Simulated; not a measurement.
**Li₃Sb: density, localisation and related maps**

Input

```
crystal:
  lattice:
    - [0.0, 3.3046951729, 3.3046951729]
    - [3.3046951729, 0.0, 3.3046951729]
    - [3.3046951729, 3.3046951729, 0.0]
  atoms:
    - { symbol: Li, position: [0.25, 0.25, 0.25] }
    - { symbol: Li, position: [0.75, 0.75, 0.75] }
    - { symbol: Li, position: [0.5, 0.5, 0.5] }
    - { symbol: Sb, position: [0.0, 0.0, 0.0] }
basis:
  ecutwfc: 500
kpoints:
  mp_grid: { grid: [8, 8, 8] }
hamiltonian:
  xc: r2scan
scf:
  occupations: { method: gaussian, width: 0.02 }
output:
  forces: true
  stress: true
  eigenvalues: true
  write_density: true
  write_potential: true
  elf: true
  volumetric_format: npy
```

Command:

```sh
dft run input.yaml --threads 1 --pin off --max-ram 2560MiB --backend cpu --events-out ev --progress --plain --runs-dir out
```

Below, planes, directions and counts refer to the conventional cell (a = 6.61 Å, b = 6.61 Å, c = 6.61 Å, α = 90.00°, β = 90.00°, γ = 90.00°).

Space group Fm-3m; changed on purpose from its base cell (volume × 1.03).

Level of theory: DFT r2SCAN, scalar-relativistic, plane waves, PAW.

The density is the valence pseudo-density of a PAW calculation; it isn't the true density close to the nuclei.

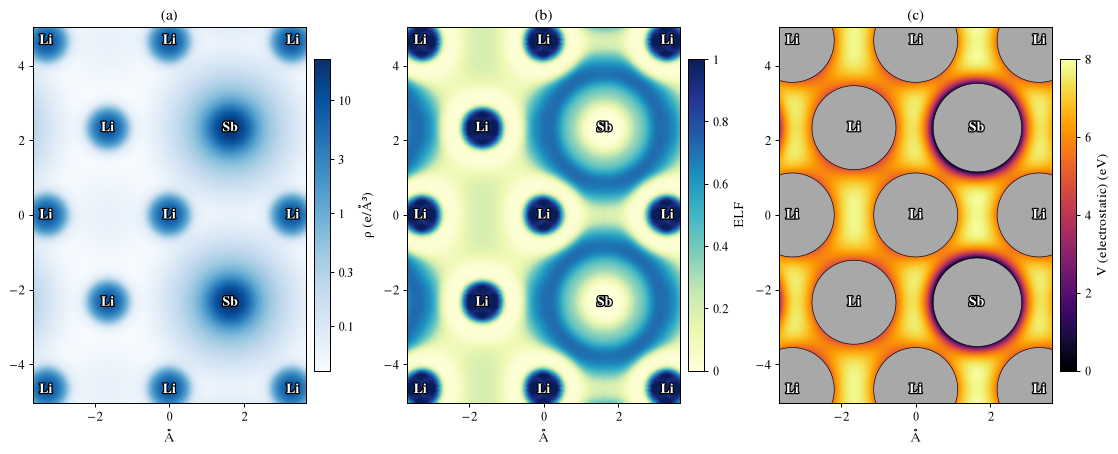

Figure 1. (a) valence electron density; (b) electron localisation function; (c) electrostatic potential energy of an electron on the (011) plane of the conventional cell. Grey discs cover the atomic cores in the potential map.

Read the bonding off the picture.

Answer.
- The plane passes through Li and Sb nuclei.
- Li–Sb (2.86 Å): ρ is about 0.21 e/Å³ halfway; the ELF peaks at about 0.70 in the valence shell of Sb, 1.5 Å from its nucleus, and is about 0.70 at the midpoint.
- Li–Sb (3.30 Å): ρ is about 0.14 e/Å³ halfway; the ELF peaks at about 0.70 in the valence shell of Sb, 1.6 Å from its nucleus, and is about 0.70 at the midpoint.
- Between the atoms the lowest density in this plane is 0.04 e/Å³.
- The features right at Li lie inside the PAW spheres, where the map follows smoothed inner orbitals and isn't to be read closely.
- Outside the cores the potential energy rises away from the atoms and is highest about 1.7 Å from the nearest atoms; its zero is arbitrary.

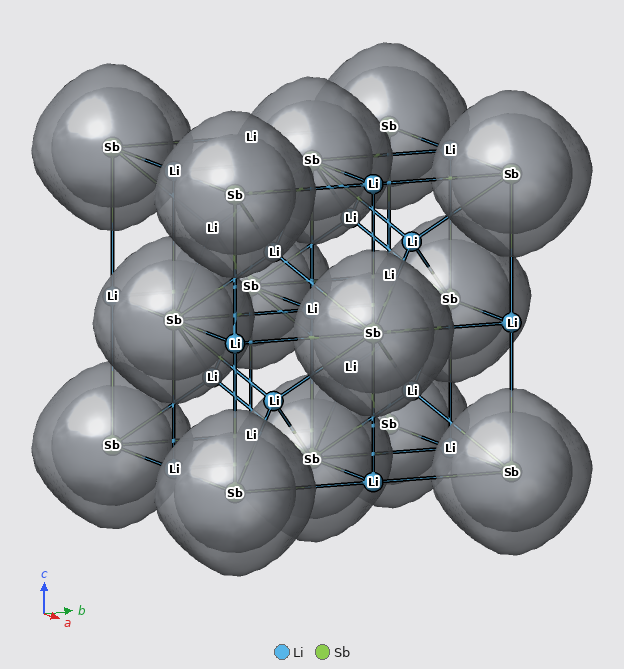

Figure 2. Isosurface of the electron localisation function at 0.65 (grey), seen slightly off an axis. Core shells and regions of very low density are left out. Sticks mark near contacts.

What do the ELF domains correspond to?

Answer. The surface consists of four regions wrapped around Sb (the valence shell of each), counted in one cell of 16 atoms. Regions shared between cells count once.

Does the calculation make it a metal, or give it a gap?

Answer. It is gapped, with a Kohn–Sham gap of 1.1 eV on the k-point mesh, an upper bound to the gap of this method.

Timing: a run of the r2SCAN single point behind this (4 atoms in its input) took 6 s of wall time on one thread of Arm Neoverse V2, with a peak memory of 0.53 GiB. The host was shared, and the program was a development build.
